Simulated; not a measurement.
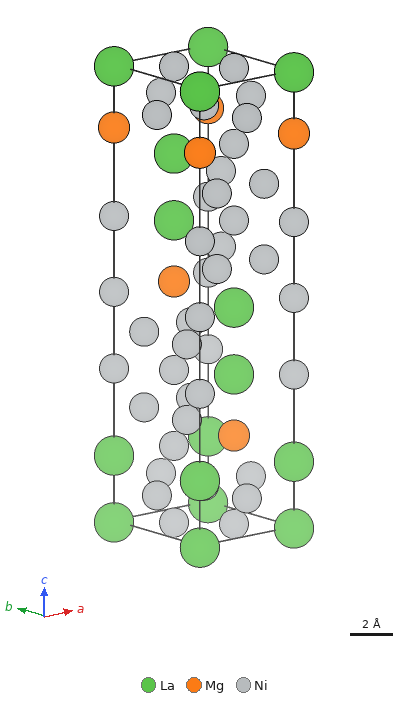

*The input geometry (spheres-only view of the cell 3 times as large as that of the calculation, set on its symmetry axes, seen at an oblique angle). An atom can appear more than once, as a periodic image.*

# La2MgNi9: single-point calculation (part 1 of 2)

System: La2MgNi9 (12 atoms in the cell).
Method: DFT, PBE, plane waves, PAW, Ueff = 40 eV on La f, spin-polarised.

The structure derives from a Materials Project entry. Some settings of this run were made unusual or wrong on purpose.

The program's output:
```
basis.fft_grid_basis auto: the FFT boxes are laid along the combinations [[1, 0, -1], [0, 1, -1], [0, 0, 1]] of the cell's own vectors, 5.016, 5.016 and 8.604 Å long. The dense box has 36×36×60 points. Along the cell's own vectors, as sized, it would have 60×60×60, 2.78 times as many. Of the 6 symmetry operations that the crystal satisfies within crystal.symmetry.tolerance (time reversal apart; of a slab, those that keep its plane) the dense box along the cell's own vectors carries 6, and the one as laid loses 4 of those. basis.fft_grid_basis: typed keeps the cell's own vectors: state it where this run's energies or levels are differenced outside the engine with another run's, or held beside a run that keeps those vectors.
La: projections on atomic orbitals take those of the free atom [Kr 4d10] 4f0 5s2 5p6 5d1 6s2, of charge +0.00 (hamiltonian.pseudopotentials.projection_atoms); the dataset's partial waves leave at most 1.9e-5 of an orbital's norm unspanned inside its sphere
Mg: projections on atomic orbitals take those of the free atom [He] 2s2 2p6 3s2, of charge +0.00 (hamiltonian.pseudopotentials.projection_atoms); the dataset's partial waves leave at most 2.0e-8 of an orbital's norm unspanned inside its sphere
Ni: projections on atomic orbitals take those of the free atom [Ne] 3s2 3p6 3d8 4s2, of charge +0.00 (hamiltonian.pseudopotentials.projection_atoms); the dataset's partial waves leave at most 1.6e-6 of an orbital's norm unspanned inside its sphere
Engine: dft, aarch64-unknown-linux-gnu
Pseudopotentials: kind: paw
Pseudopotential: La, paw, valence charge 11, recommended cutoff 420 eV (normal), La.paw
Pseudopotential: Mg, paw, valence charge 10, recommended cutoff 420 eV (normal), Mg.paw
Pseudopotential: Ni, paw, valence charge 18, recommended cutoff 420 eV (normal), Ni.paw
Functional definition: PBE
  parameter kappa = 0.804
  parameter beta = 0.06672455060314922
  exchange = pbe_x(kappa = kappa, mu = beta*pi^2/3)
  correlation = pbe_c(beta = beta)
Crystal: 12 atoms, lattice volume = 176.556 Å³
Basis set: ecut = 420 eV, 3483 PW (Γ), FFT grids on a1−a3, a2−a3, a3, exchange–correlation on 72×72×120 points (8 copies of the dense FFT grid, shifted against one another)
Bands: 118, of which v1, the nominal top of the filled ones, is band 97 counted from 1 (96 counted from 0)
Symmetry: 6 space group operations
Space group: R3m (ITA 160), of the structure as read, at distance tolerance 5.6e-5 Å
Magnetic group: BNS 160.65 (UNI 1295), of the structure as read, at distance tolerance 5.6e-5 Å
k-points: 85 of 729 (time reversal used)
Non-local potential: La, projectors of the file, l = 0: 3, l = 1: 2, l = 2: 2, l = 3: 3
Non-local potential: Mg, projectors of the file, l = 0: 3, l = 1: 2, l = 2: 1
Non-local potential: Ni, projectors of the file, l = 0: 3, l = 1: 2, l = 2: 3, l = 3: 1
PAW form: soft (Blöchl's): semilocal exchange-correlation on the pseudo side does not see the compensation charge
PAW one-centre angular grid: La, 590 points (default); XC on 64 Gauss nodes
PAW one-centre angular grid: Mg, 110 points (default); XC on 64 Gauss nodes
PAW one-centre angular grid: Ni, 590 points (default); XC on 64 Gauss nodes
Initial density: superposition of atomic densities (chi_scale 0.1, normalization cell, long waves kept (reshape's long-wave potential 0.05 eV rms))
Starting moments: Σ|m| = 2.04 μB on 9 of 12 sites
Initial wavefunctions: pseudopotential atomic-orbital guess
Functional: x = pbe(κ = 0.804, μ = 0.2195149727645171), c = pbe(β = 0.06672455060314922)
SCF iter   1: F=—  HF=-66983.091659 eV  |F-HF|=—  |Δ(HF+E_count)|=         —  Δρ=4.00e-2 (↑2.84e-2 ↓4.00e-2)  dr2=9.89e0  dr2_m=8.38e-2  M=1.677 μB ∫|m|=1.904 μB  β_m=0.30  ethr=3.10e-3  ⟨swp⟩=7.0  Hψ=94461  notcnv=0  defer=616
preconditioner: auto → Kerker (q_TF=auto, 2.771 Å⁻¹)  [metal: Δε(μ)=0.001 eV  Ē_g=7.281 eV  σ=0.050 eV  W_gap=0.01  n_scr=60 (ndim 8)  ℏωp=29.3 eV  f_vac=0.000  D(μ)=12.46/eV (n_scr^D=134)]
spin=Collinear: Kerker preconditioning applied to the charge; magnetization (m = ρ↑ − ρ↓) channel mixes plain (no charge-response kernel on spin).
SCF iter   2: F=—  HF=-66983.312408 eV  |F-HF|=—  |Δ(HF+E_count)|=   2.21e-1  Δρ=5.66e-2 (↑3.80e-2 ↓5.66e-2)  dr2=1.40e1  dr2_m=1.58e-1  M=1.375 μB ∫|m|=1.614 μB  β_m=0.30  ethr=3.10e-3  ⟨swp⟩=3.6  Hψ=38784  notcnv=0  defer=2177
SCF iter   3: F=—  HF=-66982.790085 eV  |F-HF|=—  |Δ(HF+E_count)|=   5.22e-1  Δρ=2.33e-2 (↑1.44e-2 ↓2.33e-2)  dr2=4.16e0  dr2_m=4.41e-2  M=1.378 μB ∫|m|=1.710 μB  β_m=0.30  ethr=3.10e-3  ⟨swp⟩=3.1  Hψ=30430  notcnv=0  defer=2177
SCF iter   4: F=—  HF=-66982.735191 eV  |F-HF|=—  |Δ(HF+E_count)|=   5.49e-2  Δρ=1.15e-2 (↑8.60e-3 ↓1.15e-2)  dr2=9.33e-1  dr2_m=9.84e-3  M=1.501 μB ∫|m|=1.859 μB  β_m=0.30  ethr=2.14e-3  ⟨swp⟩=3.0  Hψ=28137  notcnv=0  defer=2174
SCF iter   5: F=—  HF=-66982.668144 eV  |F-HF|=—  |Δ(HF+E_count)|=   6.70e-2  Δρ=1.89e-2 (↑1.41e-2 ↓1.89e-2)  dr2=1.73e0  dr2_m=1.60e-2  M=1.473 μB ∫|m|=1.834 μB  β_m=0.30  ethr=4.81e-4  ⟨swp⟩=3.4  Hψ=42561  notcnv=0  defer=2205
SCF iter   6: F=—  HF=-66982.540244 eV  |F-HF|=—  |Δ(HF+E_count)|=   1.28e-1  Δρ=5.91e-3 (↑5.20e-3 ↓5.91e-3)  dr2=1.22e-1  dr2_m=6.13e-3  M=1.529 μB ∫|m|=1.912 μB  β_m=0.30  ethr=4.81e-4  ⟨swp⟩=3.1  Hψ=29662  notcnv=0  defer=2205
SCF iter   7: F=—  HF=-66982.539820 eV  |F-HF|=—  |Δ(HF+E_count)|=   4.23e-4  Δρ=6.28e-3 (↑4.58e-3 ↓6.28e-3)  dr2=2.00e-1  dr2_m=5.80e-3  M=1.518 μB ∫|m|=1.921 μB  β_m=0.30  ethr=6.29e-5  ⟨swp⟩=3.0  Hψ=38646  notcnv=0  defer=2201
SCF iter   8: F=—  HF=-66982.558353 eV  |F-HF|=—  |Δ(HF+E_count)|=   1.85e-2  Δρ=4.23e-3 (↑4.23e-3 ↓4.08e-3)  dr2=8.81e-2  dr2_m=6.51e-3  M=1.578 μB ∫|m|=1.999 μB  β_m=1.00  ethr=6.29e-5  ⟨swp⟩=3.0  Hψ=38248  notcnv=0  defer=2201
SCF iter   9: F=—  HF=-66982.558009 eV  |F-HF|=—  |Δ(HF+E_count)|=   3.44e-4  Δρ=5.44e-3 (↑2.86e-3 ↓5.44e-3)  dr2=9.85e-2  dr2_m=3.15e-3  M=1.631 μB ∫|m|=2.103 μB  β_m=0.30  ethr=4.54e-5  ⟨swp⟩=3.0  Hψ=33912  notcnv=0  defer=2202
SCF iter  10: F=—  HF=-66982.555945 eV  |F-HF|=—  |Δ(HF+E_count)|=   2.06e-3  Δρ=3.40e-3 (↑1.68e-3 ↓3.40e-3)  dr2=4.00e-2  dr2_m=1.66e-3  M=1.634 μB ∫|m|=2.116 μB  β_m=1.00  ethr=4.54e-5  ⟨swp⟩=2.3  Hψ=25130  notcnv=0  defer=2193
SCF iter  11: F=—  HF=-66982.555480 eV  |F-HF|=—  |Δ(HF+E_count)|=   4.65e-4  Δρ=2.92e-3 (↑1.83e-3 ↓2.92e-3)  dr2=3.40e-2  dr2_m=6.32e-4  M=1.656 μB ∫|m|=2.159 μB  β_m=0.30  ethr=2.06e-5  ⟨swp⟩=1.8  Hψ=21511  notcnv=0  defer=2187
SCF iter  12: F=—  HF=-66982.550250 eV  |F-HF|=—  |Δ(HF+E_count)|=   5.23e-3  Δρ=1.05e-3 (↑1.05e-3 ↓8.74e-4)  dr2=4.68e-3  dr2_m=3.45e-4  M=1.644 μB ∫|m|=2.168 μB  β_m=1.00  ethr=1.75e-5  ⟨swp⟩=2.9  Hψ=28527  notcnv=0  defer=2187
SCF iter  13: F=—  HF=-66982.549675 eV  |F-HF|=—  |Δ(HF+E_count)|=   5.75e-4  Δρ=1.18e-3 (↑1.18e-3 ↓9.04e-4)  dr2=4.68e-3  dr2_m=5.95e-5  M=1.646 μB ∫|m|=2.184 μB  β_m=0.30  ethr=2.41e-6  ⟨swp⟩=3.0  Hψ=36858  notcnv=0  defer=2184
SCF iter  14: F=—  HF=-66982.550817 eV  |F-HF|=—  |Δ(HF+E_count)|=   1.14e-3  Δρ=4.40e-4 (↑4.40e-4 ↓4.09e-4)  dr2=4.16e-4  dr2_m=2.42e-4  M=1.660 μB ∫|m|=2.205 μB  β_m=1.00  ethr=2.41e-6  ⟨swp⟩=2.7  Hψ=28441  notcnv=0  defer=2184
SCF iter  15: F=—  HF=-66982.551042 eV  |F-HF|=—  |Δ(HF+E_count)|=   2.26e-4  Δρ=4.46e-4 (↑4.46e-4 ↓2.55e-4)  dr2=7.37e-4  dr2_m=2.55e-5  M=1.663 μB ∫|m|=2.217 μB  β_m=0.30  ethr=2.15e-7  ⟨swp⟩=3.0  Hψ=35688  notcnv=0  defer=2184
Mixer restart at iter 15: flushing history
spin-set hold released at iteration 15 (site moments' squared step at or under half its running peak, from the soft ceiling on): the magnetisation degrees of freedom join the quasi-Newton model from the next iteration; the mixer history was flushed
SCF iter  16: F=—  HF=-66982.551277 eV  |F-HF|=—  |Δ(HF+E_count)|=   2.35e-4  Δρ=5.10e-4 (↑3.13e-4 ↓5.10e-4)  dr2=6.01e-4  dr2_m=1.24e-4  M=1.671 μB ∫|m|=2.231 μB  β_m=0.42  ethr=2.15e-7  ⟨swp⟩=3.0  Hψ=30020  notcnv=0  defer=2184
SCF iter  17: F=—  HF=-66982.551614 eV  |F-HF|=—  |Δ(HF+E_count)|=   3.37e-4  Δρ=1.00e-3 (↑7.94e-4 ↓1.00e-3)  dr2=4.85e-3  dr2_m=1.31e-4  M=1.673 μB ∫|m|=2.239 μB  β_m=0.07  ethr=2.15e-7  ⟨swp⟩=3.0  Hψ=39314  notcnv=0  defer=2184  recentre
SCF iter  18: F=—  HF=-66982.551338 eV  |F-HF|=—  |Δ(HF+E_count)|=   2.76e-4  Δρ=3.42e-4 (↑3.42e-4 ↓2.06e-4)  dr2=1.15e-4  dr2_m=9.77e-5  M=1.673 μB ∫|m|=2.236 μB  β_m=0.13  ethr=2.15e-7  ⟨swp⟩=3.0  Hψ=34987  notcnv=0  defer=2184
SCF iter  19: F=—  HF=-66982.551543 eV  |F-HF|=—  |Δ(HF+E_count)|=   2.04e-4  Δρ=3.36e-4 (↑2.88e-4 ↓3.36e-4)  dr2=5.56e-5  dr2_m=1.44e-4  M=1.683 μB ∫|m|=2.259 μB  β_m=0.28  ethr=5.95e-8  ⟨swp⟩=3.0  Hψ=40358  notcnv=0  defer=2184
SCF iter  20: F=—  HF=-66982.551453 eV  |F-HF|=—  |Δ(HF+E_count)|=   8.98e-5  Δρ=4.26e-4 (↑1.92e-4 ↓4.26e-4)  dr2=1.91e-4  dr2_m=1.27e-4  M=1.699 μB ∫|m|=2.293 μB  β_m=0.37  ethr=2.87e-8  ⟨swp⟩=3.0  Hψ=43448  notcnv=0  defer=2184
SCF iter  21: F=—  HF=-66982.551492 eV  |F-HF|=—  |Δ(HF+E_count)|=   3.94e-5  Δρ=2.74e-4 (↑1.45e-4 ↓2.74e-4)  dr2=3.18e-4  dr2_m=9.13e-6  M=1.699 μB ∫|m|=2.300 μB  β_m=0.26  ethr=2.87e-8  ⟨swp⟩=3.0  Hψ=40125  notcnv=0  defer=2184
SCF iter  22: F=—  HF=-66982.551481 eV  |F-HF|=—  |Δ(HF+E_count)|=   1.10e-5  Δρ=3.94e-5 (↑3.94e-5 ↓2.81e-5)  dr2=1.80e-6  dr2_m=1.47e-6  M=1.699 μB ∫|m|=2.300 μB  β_m=0.44  ethr=2.87e-8  ⟨swp⟩=3.0  Hψ=30798  notcnv=0  defer=2185
SCF iter  23: F=—  HF=-66982.551483 eV  |F-HF|=—  |Δ(HF+E_count)|=   1.80e-6  Δρ=4.39e-5 (↑3.34e-5 ↓4.39e-5)  dr2=5.64e-6  dr2_m=6.85e-7  M=1.699 μB ∫|m|=2.301 μB  β_m=0.44  ethr=9.29e-10  ⟨swp⟩=3.3  Hψ=43042  notcnv=0  defer=2185
SCF iter  24: F=—  HF=-66982.551485 eV  |F-HF|=—  |Δ(HF+E_count)|=   1.90e-6  Δρ=6.55e-5 (↑3.90e-5 ↓6.55e-5)  dr2=1.80e-5  dr2_m=6.19e-7  M=1.699 μB ∫|m|=2.302 μB  β_m=0.32  ethr=9.29e-10  ⟨swp⟩=3.0  Hψ=39233  notcnv=0  defer=2185  recentre
SCF iter  25: F=—  HF=-66982.551484 eV  |F-HF|=—  |Δ(HF+E_count)|=   1.18e-6  Δρ=2.74e-5 (↑2.74e-5 ↓2.63e-5)  dr2=3.09e-6  dr2_m=2.79e-7  M=1.699 μB ∫|m|=2.302 μB  β_m=0.33  ethr=9.29e-10  ⟨swp⟩=3.0  Hψ=40240  notcnv=0  defer=2184
SCF iter  26: F=—  HF=-66982.551484 eV  |F-HF|=—  |Δ(HF+E_count)|=   4.86e-7  Δρ=2.04e-5 (↑9.72e-6 ↓2.04e-5)  dr2=1.16e-6  dr2_m=1.28e-7  M=1.699 μB ∫|m|=2.302 μB  β_m=0.34  ethr=9.29e-10  ⟨swp⟩=3.0  Hψ=31400  notcnv=0  defer=2184
SCF iter  27: F=—  HF=-66982.551484 eV  |F-HF|=—  |Δ(HF+E_count)|=   4.84e-8  Δρ=9.46e-6 (↑9.02e-6 ↓9.46e-6)  dr2=4.51e-7  dr2_m=3.84e-8  M=1.699 μB ∫|m|=2.302 μB  β_m=0.42  ethr=5.98e-10  ⟨swp⟩=2.4  Hψ=23595  notcnv=0  defer=2184
SCF iter  28: F=—  HF=-66982.551484 eV  |F-HF|=—  |Δ(HF+E_count)|=   5.31e-8  Δρ=1.24e-5 (↑8.09e-6 ↓1.24e-5)  dr2=5.06e-7  dr2_m=3.78e-8  M=1.699 μB ∫|m|=2.302 μB  β_m=0.35  ethr=2.33e-10  ⟨swp⟩=3.0  Hψ=35826  notcnv=0  defer=2184
SCF iter  29: F=—  HF=-66982.551484 eV  |F-HF|=—  |Δ(HF+E_count)|=   3.13e-8  Δρ=7.06e-6 (↑4.15e-6 ↓7.06e-6)  dr2=1.41e-7  dr2_m=1.97e-8  M=1.699 μB ∫|m|=2.302 μB  β_m=0.49  ethr=2.33e-10  ⟨swp⟩=3.0  Hψ=28284  notcnv=0  defer=2184
SCF iter  30: F=—  HF=-66982.551484 eV  |F-HF|=—  |Δ(HF+E_count)|=   2.45e-8  Δρ=6.50e-6 (↑5.72e-6 ↓6.50e-6)  dr2=2.43e-7  dr2_m=6.39e-9  M=1.699 μB ∫|m|=2.302 μB  β_m=0.49  ethr=5.15e-11  ⟨swp⟩=14.1  Hψ=116352  notcnv=0
SCF iter  31: F=—  HF=-66982.551484 eV  |F-HF|=—  |Δ(HF+E_count)|=   9.01e-9  Δρ=1.12e-5 (↑3.44e-6 ↓1.12e-5)  dr2=4.16e-7  dr2_m=2.53e-8  M=1.699 μB ∫|m|=2.302 μB  β_m=0.41  ethr=7.28e-11  ⟨swp⟩=2.6  Hψ=25138  notcnv=0
SCF iter  32: F=—  HF=-66982.551484 eV  |F-HF|=—  |Δ(HF+E_count)|=   6.65e-9  Δρ=5.55e-6 (↑2.06e-6 ↓5.55e-6)  dr2=1.08e-7  dr2_m=5.29e-9  M=1.699 μB ∫|m|=2.302 μB  β_m=0.40  ethr=7.28e-11  ⟨swp⟩=2.1  Hψ=21380  notcnv=0
SCF iter  33: F=-66982.551484 eV  HF=-66982.551484 eV  |F-HF|=1.40e-9  |Δ(HF+E_count)|=   1.76e-9  Δρ=1.03e-6 (↑5.41e-7 ↓1.03e-6)  dr2=1.64e-9  dr2_m=7.03e-10  M=1.699 μB ∫|m|=2.302 μB  ethr=5.15e-11  ⟨swp⟩=5.0  Hψ=63432  notcnv=0
SCF 1 converged in 33 iterations: F = -66982.551484 eV  dr2 = 1.64e-9
  greatest PAW one-centre occupation: 1.001 electrons in one spin orbital (limit 2), on the Ni atom at site 4 (counted from 0), in its partial waves of l = 1
```

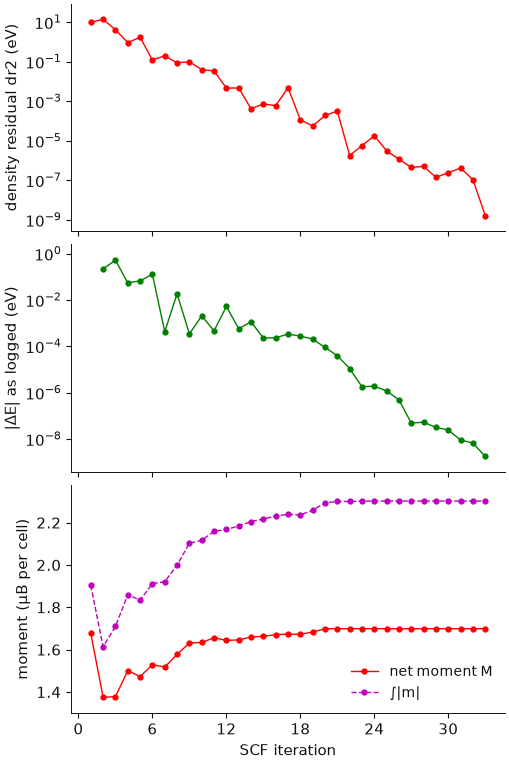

*Convergence of the self-consistent field: density residual dr2, size of the energy change and magnetic moment against the SCF iteration.*

The residual falls unevenly and jumps up by a factor of two or more 4 times on the way down. The net moment starts and ends at 1.7 μB per cell.

Time and hardware: the run behind this (12 atoms in its input) needed 3.7 min of wall time on 8 threads of Arm Neoverse V1, with a peak memory of 3.4 GiB. The command was `dft run input.yaml --threads 8 --pin off --max-ram 14336MiB --backend cpu --events-out ev --progress --plain --runs-dir out`. The host was shared with other jobs. The program was a development build.
